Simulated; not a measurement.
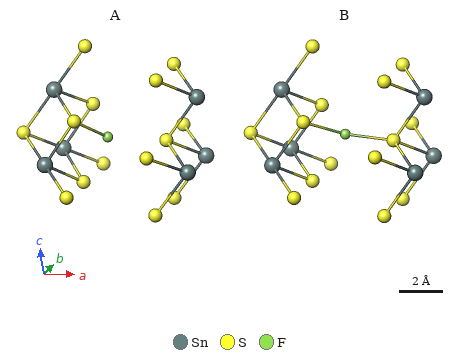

Two geometries of a defect cell of composition Sn4S8F (cell charge −1), drawn at one scale. One is the start of a relaxation, the other its converged end. The picture is a ball-and-stick view of the atoms within 5.0 Å of the atom that moves most (axes of the cell of the calculation), seen slightly off an axis.

Theory: DFT PBE, scalar-relativistic, plane waves, PAW. Set-up: plane-wave cutoff 420 eV; k-point mesh 2 × 2 × 2; occupations gaussian; smearing width 0.02 eV; no spin polarisation; atoms relaxed in a fixed cell; force threshold 0.02 eV/Å; at most 60 steps.

Which of the two is the end point?

Answer. Structure A is the relaxed one. Case: F interstitial, charge -1, atoms relaxed. Over 6 accepted moves (7 points after the start) the energy falls by 0.248 eV per cell of the calculation. Largest force component: 0.69 eV/Å at the start, 0.0053 eV/Å at the end. The line search rejected the trial step at point 1 of the run, counted from 0. The F atom moves most: 0.48 Å along [−2 0 −1]. Largest moves by element: F 0.48 Å, S 0.09 Å, Sn 0.08 Å. The lattice vectors keep their values. Some distances before and after: F–S 2.290 → 2.798 Å, S–Sn 2.599 → 2.583 Å, F–S 2.505 → 2.489 Å, S–Sn 2.599 → 2.609 Å. Bond angles that change, for instance: S–Sn–S 90.9° → 95.3°, S–Sn–S 180.0° → 175.9°, S–Sn–S 90.9° → 87.1°. The run took 27 s on 4 threads of Arm Neoverse V1, with other jobs on the host, peak memory 0.87 GiB.

Limits of the set-up: the periodic images lie only 6.8 Å apart, so the values are limited by the cell's size; the cell is charged, on a uniform background, and energies carry no finite-size correction.
